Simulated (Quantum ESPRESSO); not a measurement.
**Electronic-structure run of WO₃ (part 1 of 2)**

The run: band-structure run of WO₃ (P4/nmm, 8 atoms in the cell). Method and program: Kohn-Sham DFT of a periodic cell, LDA, GBRV 1.5 LDA, no spin polarisation (Quantum ESPRESSO 7.5).

The structure derives from an entry of the Crystallography Open Database.

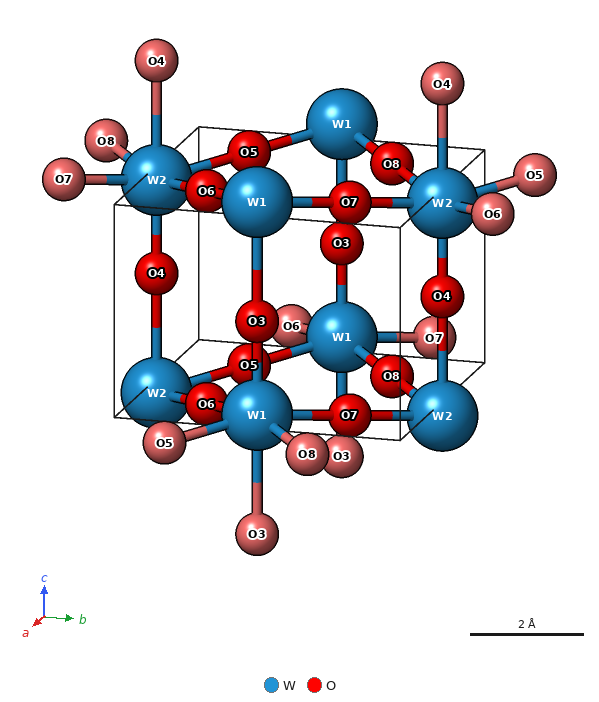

*The input geometry (ball-and-stick view of the cell of the calculation, seen slightly off an axis; neighbours outside the cell are drawn fainter; atoms are numbered from 1 in the order of the input). An atom can appear more than once, as a periodic image.*

Near neighbours in the periodic cell (some may lie outside the picture): W has 6 O at 1.73 to 2.21 Å; O has 2 W at 1.73 to 2.21 Å.

Input file
```
&CONTROL
  calculation = 'scf'
  prefix = 'pwscf'
  outdir = './tmp'
  pseudo_dir = './pseudo'
  tprnfor = .true.
  tstress = .true.
  disk_io = 'low'
/
&SYSTEM
  ibrav = 0
  celldm(1) = 8
  nat = 8
  ntyp = 2
  ecutwfc = 56
  ecutrho = 448
  nbnd = 43
  occupations = 'smearing'
  smearing = 'fd'
  degauss = 0.00367493
/
&ELECTRONS
  conv_thr = 1.6d-09
  electron_maxstep = 120
  mixing_beta = 0.5
/
ATOMIC_SPECIES
W    183.8400 w_lda_v1.2.uspp.F.UPF
O     15.9990 o_lda_v1.2.uspp.F.UPF
CELL_PARAMETERS alat
  1.2526758264379   0.0000000000000   0.0000000000000
  0.0000000000000   1.2526758264379   0.0000000000000
  0.0000000000000   0.0000000000000   0.9294617943972
ATOMIC_POSITIONS crystal
W      0.0000000000    0.5000000000    0.0664000000
W      0.5000000000    0.0000000000    0.9336000000
O      0.0000000000    0.5000000000    0.5060000000
O      0.5000000000    0.0000000000    0.4940000000
O      0.2500000000    0.2500000000    0.0000000000
O      0.7500000000    0.2500000000    0.0000000000
O      0.7500000000    0.7500000000    0.0000000000
O      0.2500000000    0.7500000000    0.0000000000
K_POINTS automatic
5 5 7 0 0 0
```

File bands.in
```
&CONTROL
  calculation = 'bands'
  prefix = 'pwscf'
  outdir = './tmp'
  pseudo_dir = './pseudo'
  disk_io = 'low'
  verbosity = 'high'
/
&SYSTEM
  ibrav = 0
  celldm(1) = 8
  nat = 8
  ntyp = 2
  ecutwfc = 56
  ecutrho = 448
  nbnd = 43
  occupations = 'smearing'
  smearing = 'fd'
  degauss = 0.00367493
/
&ELECTRONS
  conv_thr = 1d-08
  electron_maxstep = 120
  mixing_beta = 0.5
  diago_full_acc = .true.
  startingwfc = 'random'
/
ATOMIC_SPECIES
W    183.8400 w_lda_v1.2.uspp.F.UPF
O     15.9990 o_lda_v1.2.uspp.F.UPF
CELL_PARAMETERS alat
  1.2526758264379   0.0000000000000   0.0000000000000
  0.0000000000000   1.2526758264379   0.0000000000000
  0.0000000000000   0.0000000000000   0.9294617943972
ATOMIC_POSITIONS crystal
W      0.0000000000    0.5000000000    0.0664000000
W      0.5000000000    0.0000000000    0.9336000000
O      0.0000000000    0.5000000000    0.5060000000
O      0.5000000000    0.0000000000    0.4940000000
O      0.2500000000    0.2500000000    0.0000000000
O      0.7500000000    0.2500000000    0.0000000000
O      0.7500000000    0.7500000000    0.0000000000
O      0.2500000000    0.7500000000    0.0000000000
K_POINTS crystal
60
 0.0000000000  0.0000000000  0.0000000000 1
 0.0000000000  0.1000000000  0.0000000000 1
 0.0000000000  0.2000000000  0.0000000000 1
 0.0000000000  0.3000000000  0.0000000000 1
 0.0000000000  0.4000000000  0.0000000000 1
 0.0000000000  0.5000000000  0.0000000000 1
 0.1000000000  0.5000000000  0.0000000000 1
 0.2000000000  0.5000000000  0.0000000000 1
 0.3000000000  0.5000000000  0.0000000000 1
 0.4000000000  0.5000000000  0.0000000000 1
 0.5000000000  0.5000000000  0.0000000000 1
 0.4285714286  0.4285714286  0.0000000000 1
 0.3571428571  0.3571428571  0.0000000000 1
 0.2857142857  0.2857142857  0.0000000000 1
 0.2142857143  0.2142857143  0.0000000000 1
 0.1428571429  0.1428571429  0.0000000000 1
 0.0714285714  0.0714285714  0.0000000000 1
 0.0000000000  0.0000000000  0.0000000000 1
 0.0000000000  0.0000000000  0.0714285714 1
 0.0000000000  0.0000000000  0.1428571429 1
 0.0000000000  0.0000000000  0.2142857143 1
 0.0000000000  0.0000000000  0.2857142857 1
 0.0000000000  0.0000000000  0.3571428571 1
 0.0000000000  0.0000000000  0.4285714286 1
 0.0000000000  0.0000000000  0.5000000000 1
 0.0000000000  0.1000000000  0.5000000000 1
 0.0000000000  0.2000000000  0.5000000000 1
 0.0000000000  0.3000000000  0.5000000000 1
 0.0000000000  0.4000000000  0.5000000000 1
 0.0000000000  0.5000000000  0.5000000000 1
 0.1000000000  0.5000000000  0.5000000000 1
 0.2000000000  0.5000000000  0.5000000000 1
 0.3000000000  0.5000000000  0.5000000000 1
 0.4000000000  0.5000000000  0.5000000000 1
 0.5000000000  0.5000000000  0.5000000000 1
 0.4375000000  0.4375000000  0.5000000000 1
 0.3750000000  0.3750000000  0.5000000000 1
 0.3125000000  0.3125000000  0.5000000000 1
 0.2500000000  0.2500000000  0.5000000000 1
 0.1875000000  0.1875000000  0.5000000000 1
 0.1250000000  0.1250000000  0.5000000000 1
 0.0625000000  0.0625000000  0.5000000000 1
 0.0000000000  0.0000000000  0.5000000000 1
 0.0000000000  0.5000000000  0.0000000000 1
 0.0000000000  0.5000000000  0.0714285714 1
 0.0000000000  0.5000000000  0.1428571429 1
 0.0000000000  0.5000000000  0.2142857143 1
 0.0000000000  0.5000000000  0.2857142857 1
 0.0000000000  0.5000000000  0.3571428571 1
 0.0000000000  0.5000000000  0.4285714286 1
 0.0000000000  0.5000000000  0.5000000000 1
 0.5000000000  0.5000000000  0.0000000000 1
 0.5000000000  0.5000000000  0.0625000000 1
 0.5000000000  0.5000000000  0.1250000000 1
 0.5000000000  0.5000000000  0.1875000000 1
 0.5000000000  0.5000000000  0.2500000000 1
 0.5000000000  0.5000000000  0.3125000000 1
 0.5000000000  0.5000000000  0.3750000000 1
 0.5000000000  0.5000000000  0.4375000000 1
 0.5000000000  0.5000000000  0.5000000000 1
```

Command:
```bash
OMP_NUM_THREADS=1 mpirun -n 2 pw.x -nk 2 -in pw.in > pw.out
OMP_NUM_THREADS=1 mpirun -n 2 pw.x -nk 2 -in bands.in > bands.out
```

What the program printed
```
This program is part of the open-source Quantum ESPRESSO suite
     for quantum simulation of materials; please cite
         "P. Giannozzi et al., J. Phys.:Condens. Matter 21 395502 (2009);
         "P. Giannozzi et al., J. Phys.:Condens. Matter 29 465901 (2017);
         "P. Giannozzi et al., J. Chem. Phys. 152 154105 (2020);
          URL
     in publications or presentations arising from this work. More details at

     Message from routine setup:
     using ibrav=0 with symmetry is DISCOURAGED, use correct ibrav instead

     K-points division:     npool     =       2
     Subspace diagonalization in iterative solution of the eigenvalue problem:
     a serial algorithm will be used

     G-vector sticks info
     --------------------
     sticks:   dense  smooth     PW     G-vecs:    dense   smooth      PW
     Sum        3577    1789    509               119523    42231    6463

     Using Slab Decomposition

     bravais-lattice index     =            0
     lattice parameter (alat)  =       8.0000  a.u.
     unit-cell volume          =     746.7563 (a.u.)^3
     number of atoms/cell      =            8
     number of atomic types    =            2
     number of electrons       =        64.00
     number of Kohn-Sham states=           43
     kinetic-energy cutoff     =      56.0000  Ry
     charge density cutoff     =     448.0000  Ry
     scf convergence threshold =      1.6E-09
     mixing beta               =       0.5000
     number of iterations used =            8  plain     mixing
     Exchange-correlation= SLA  PZ   NOGX NOGC
                           (   1   1   0   0   0   0   0)

     celldm(1)=   8.000000  celldm(2)=   0.000000  celldm(3)=   0.000000
     celldm(4)=   0.000000  celldm(5)=   0.000000  celldm(6)=   0.000000

     crystal axes: (cart. coord. in units of alat)
               a(1) = (   1.252676   0.000000   0.000000 )
               a(2) = (   0.000000   1.252676   0.000000 )
               a(3) = (   0.000000   0.000000   0.929462 )

     reciprocal axes: (cart. coord. in units 2 pi/alat)
               b(1) = (  0.798291  0.000000  0.000000 )
               b(2) = (  0.000000  0.798291  0.000000 )
               b(3) = (  0.000000  0.000000  1.075891 )

     PseudoPot. # 1 for W  read from file:
     w_lda_v1.2.uspp.F.UPF
     Pseudo is Ultrasoft + core correction, Zval = 14.0
     Generated by new atomic code, or converted to UPF format
     Using radial grid of  923 points,  8 beta functions with:
                l(1) =   0
                l(2) =   0
                l(3) =   0
                l(4) =   1
                l(5) =   1
                l(6) =   2
                l(7) =   2
                l(8) =   3
     Q(r) pseudized with  6 coefficients,  rinner =    1.350   1.350   1.350
                                                       1.350   1.350   1.350
                                                       1.350

     PseudoPot. # 2 for O  read from file:
     o_lda_v1.2.uspp.F.UPF
     Pseudo is Ultrasoft + core correction, Zval =  6.0
     Generated by new atomic code, or converted to UPF format
     Using radial grid of  737 points,  5 beta functions with:
                l(1) =   0
                l(2) =   0
                l(3) =   1
                l(4) =   1
                l(5) =   2
     Q(r) pseudized with  8 coefficients,  rinner =    0.900   0.900   0.900
                                                       0.900   0.900

     atomic species   valence    mass     pseudopotential
     W                14.00   183.84000     W ( 1.00)
     O                 6.00    15.99900     O ( 1.00)

     16 Sym. Ops., with inversion, found ( 8 have fractional translation)

   Cartesian axes

     site n.     atom                  positions (alat units)
         1        W      tau(   1) = (   0.0000000   0.6263379   0.0617163  )
         2        W      tau(   2) = (   0.6263379   0.0000000   0.8677455  )
         3        O      tau(   3) = (   0.0000000   0.6263379   0.4703077  )
         4        O      tau(   4) = (   0.6263379   0.0000000   0.4591541  )
         5        O      tau(   5) = (   0.3131690   0.3131690   0.0000000  )
         6        O      tau(   6) = (   0.9395069   0.3131690   0.0000000  )
         7        O      tau(   7) = (   0.9395069   0.9395069   0.0000000  )
         8        O      tau(   8) = (   0.3131690   0.9395069   0.0000000  )

     number of k points=    24  Fermi-Dirac smearing, width (Ry)=  0.0037
                       cart. coord. in units 2pi/alat
        k(    1) = (   0.0000000   0.0000000   0.0000000), wk =   0.0114286
        k(    2) = (   0.0000000   0.0000000   0.1536988), wk =   0.0228571
        k(    3) = (   0.0000000   0.0000000   0.3073976), wk =   0.0228571
        k(    4) = (   0.0000000   0.0000000   0.4610963), wk =   0.0228571
        k(    5) = (   0.0000000   0.1596582   0.0000000), wk =   0.0457143
        k(    6) = (   0.0000000   0.1596582   0.1536988), wk =   0.0914286
        k(    7) = (   0.0000000   0.1596582   0.3073976), wk =   0.0914286
        k(    8) = (   0.0000000   0.1596582   0.4610963), wk =   0.0914286
        k(    9) = (   0.0000000   0.3193165   0.0000000), wk =   0.0457143
        k(   10) = (   0.0000000   0.3193165   0.1536988), wk =   0.0914286
        k(   11) = (   0.0000000   0.3193165   0.3073976), wk =   0.0914286
        k(   12) = (   0.0000000   0.3193165   0.4610963), wk =   0.0914286
        k(   13) = (   0.1596582   0.1596582   0.0000000), wk =   0.0457143
        k(   14) = (   0.1596582   0.1596582   0.1536988), wk =   0.0914286
        k(   15) = (   0.1596582   0.1596582   0.3073976), wk =   0.0914286
        k(   16) = (   0.1596582   0.1596582   0.4610963), wk =   0.0914286
        k(   17) = (   0.1596582   0.3193165   0.0000000), wk =   0.0914286
        k(   18) = (   0.1596582   0.3193165   0.1536988), wk =   0.1828571
        k(   19) = (   0.1596582   0.3193165   0.3073976), wk =   0.1828571
        k(   20) = (   0.1596582   0.3193165   0.4610963), wk =   0.1828571
        k(   21) = (   0.3193165   0.3193165   0.0000000), wk =   0.0457143
        k(   22) = (   0.3193165   0.3193165   0.1536988), wk =   0.0914286
        k(   23) = (   0.3193165   0.3193165   0.3073976), wk =   0.0914286
        k(   24) = (   0.3193165   0.3193165   0.4610963), wk =   0.0914286

     Dense  grid:   119523 G-vectors     FFT dimensions: (  72,  72,  54)

     Smooth grid:    42231 G-vectors     FFT dimensions: (  48,  48,  36)

     Initial potential from superposition of free atoms

     starting charge      63.7994, renormalised to      64.0000

     negative rho (up, down):  1.215E-01 0.000E+00
     Starting wfcs are   50 randomized atomic wfcs

     Self-consistent Calculation

     iteration #  1     ecut=    56.00 Ry     beta= 0.50
     Davidson diagonalization with overlap
     ethr =  1.00E-02,  avg # of iterations =  3.2

     negative rho (up, down):  1.213E-01 0.000E+00

     total energy              =    -511.21075265 Ry
     estimated scf accuracy    <       3.37835276 Ry

     iteration #  2     ecut=    56.00 Ry     beta= 0.50
     Davidson diagonalization with overlap
     ethr =  5.28E-03,  avg # of iterations =  3.0

     negative rho (up, down):  1.258E-01 0.000E+00

     total energy              =    -511.82128321 Ry
     estimated scf accuracy    <       3.82071771 Ry

     iteration #  3     ecut=    56.00 Ry     beta= 0.50
     Davidson diagonalization with overlap
     ethr =  5.28E-03,  avg # of iterations =  1.8

     negative rho (up, down):  1.258E-01 0.000E+00

     total energy              =    -512.56216556 Ry
     estimated scf accuracy    <       0.08977832 Ry

     iteration #  4     ecut=    56.00 Ry     beta= 0.50
     Davidson diagonalization with overlap
     ethr =  1.40E-04,  avg # of iterations =  2.9

     negative rho (up, down):  1.261E-01 0.000E+00

     total energy              =    -512.56509410 Ry
     estimated scf accuracy    <       0.01922606 Ry

     iteration #  5     ecut=    56.00 Ry     beta= 0.50
     Davidson diagonalization with overlap
     ethr =  3.00E-05,  avg # of iterations =  3.7

     negative rho (up, down):  1.264E-01 0.000E+00

     total energy              =    -512.56818499 Ry
     estimated scf accuracy    <       0.00385221 Ry

     iteration #  6     ecut=    56.00 Ry     beta= 0.50
     Davidson diagonalization with overlap
     ethr =  6.02E-06,  avg # of iterations =  3.0

     negative rho (up, down):  1.266E-01 0.000E+00

     total energy              =    -512.56818660 Ry
     estimated scf accuracy    <       0.00182248 Ry

     iteration #  7     ecut=    56.00 Ry     beta= 0.50
     Davidson diagonalization with overlap
     ethr =  2.85E-06,  avg # of iterations =  1.6

     negative rho (up, down):  1.267E-01 0.000E+00

     total energy              =    -512.56846875 Ry
     estimated scf accuracy    <       0.00001087 Ry

     iteration #  8     ecut=    56.00 Ry     beta= 0.50
     Davidson diagonalization with overlap
     ethr =  1.70E-08,  avg # of iterations =  4.0

     negative rho (up, down):  1.268E-01 0.000E+00

     total energy              =    -512.56847668 Ry
     estimated scf accuracy    <       0.00000749 Ry

     iteration #  9     ecut=    56.00 Ry     beta= 0.50
     Davidson diagonalization with overlap
     ethr =  1.17E-08,  avg # of iterations =  1.9

     negative rho (up, down):  1.268E-01 0.000E+00

     total energy              =    -512.56847713 Ry
     estimated scf accuracy    <       0.00000060 Ry

     iteration # 10     ecut=    56.00 Ry     beta= 0.50
     Davidson diagonalization with overlap
     ethr =  9.37E-10,  avg # of iterations =  2.9

     negative rho (up, down):  1.268E-01 0.000E+00

     total energy              =    -512.56847725 Ry
     estimated scf accuracy    <       0.00000001 Ry

     iteration # 11     ecut=    56.00 Ry     beta= 0.50
     Davidson diagonalization with overlap
     ethr =  1.81E-11,  avg # of iterations =  3.4

     negative rho (up, down):  1.268E-01 0.000E+00

     total energy              =    -512.56847725 Ry
     estimated scf accuracy    <          9.8E-09 Ry

     iteration # 12     ecut=    56.00 Ry     beta= 0.50
     Davidson diagonalization with overlap
     ethr =  1.52E-11,  avg # of iterations =  2.0

     negative rho (up, down):  1.268E-01 0.000E+00

     End of self-consistent calculation

          k = 0.0000 0.0000 0.0000 (  5285 PWs)   bands (ev):

   -68.7962 -68.7960 -33.2057 -33.2007 -33.1155 -33.1155 -33.0466 -33.0466
   -12.4248 -11.6656 -11.5441 -11.4497 -10.2918 -10.2918  -1.3940  -1.1116
     0.0759   1.6671   1.6671   2.5132   2.8142   2.8142   2.9051   2.9051
     3.2171   4.1751   4.1751   4.2594   4.5909   4.6783   4.6783   5.8348
     6.3776   7.3981   7.3981  10.7988  10.8376  10.8376  11.2740  11.4872
    11.9572  12.6369  15.9082

          k = 0.0000 0.0000 0.1537 (  5225 PWs)   bands (ev):
```

The LDA band structure behind this (8 atoms in its input) took 2.2 min on 2 MPI ranks of Intel Xeon 6975P-C (Granite Rapids). The host was shared with other jobs, which can slow a run.
